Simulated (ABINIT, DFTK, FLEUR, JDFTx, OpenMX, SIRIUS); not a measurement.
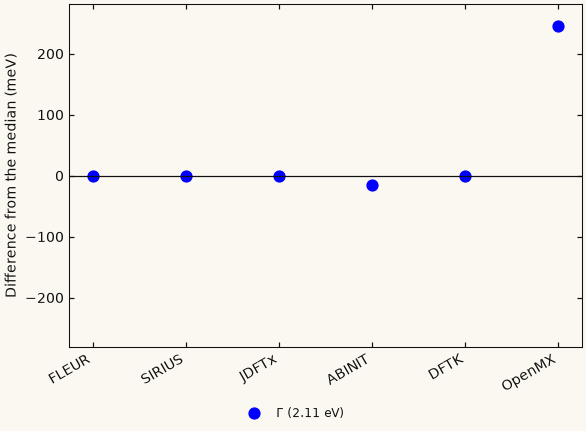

Lowest conduction level at Γ, counted from the valence-band top at Γ, for zincblende ZnS, space group F-43m (No. 216), 2 atoms in the primitive cell; cubic a = 5.404 Å. Six programs ran PBE (no spin polarisation, no spin-orbit coupling) on the same cell and 9×9×9 k mesh. The plot shows each result less the median of the plane-wave and all-electron runs, which the legend gives.

**What spread should one expect between these programs?**

The plane-wave and all-electron programs (SIRIUS, DFTK, FLEUR, ABINIT and JDFTx) agree within 16 meV at this point; their potentials differ as well, also in the shells treated as valence. OpenMX departs by +245 meV (at Γ).

```csv
program,kind,valence electrons,Γ (eV)
FLEUR,all-electron,–,2.114
SIRIUS,plane waves,26,2.113
JDFTx,plane waves,26,2.114
ABINIT,plane waves,18,2.098
DFTK,plane waves,26,2.114
OpenMX,local basis,26,2.358
```

Settings. all-electron, Fermi-Dirac smearing of 0.05 eV (FLEUR). PseudoDojo 0.4.1 PBE standard (scalar relativistic), 1152 eV cutoff, Fermi-Dirac smearing of 0.05 eV (SIRIUS 7.10.0). PseudoDojo-SR-PBE-0.5-standard, 1143 eV cutoff, Fermi-Dirac smearing of 0.05 eV (JDFTx). JTH PAW PBE v2.0, 599 eV cutoff, Fermi-Dirac smearing of 0.05 eV (ABINIT). dojo.nc.sr.pbe.v0_4_1.standard.upf (PBE), 1143 eV cutoff, Fermi-Dirac smearing of 0.05 eV (DFTK). OpenMX 2013 PBE set, Zn6.0H-s3p2d2, S7.0-s2p2d1f1, grid cutoff 500 Ry, Fermi-Dirac smearing of 0.05 eV (OpenMX 3.8.5).

LDA, GGA and most meta-GGA functionals understate gaps. OpenMX: the basis of atomic orbitals isn't converged, which shifts gaps and empty levels.

Wall times with 2 atoms in the input: PBE single point in ABINIT, 49 s, on one thread. Time covers all that its run computed. The hosts were shared, so the times are rough.
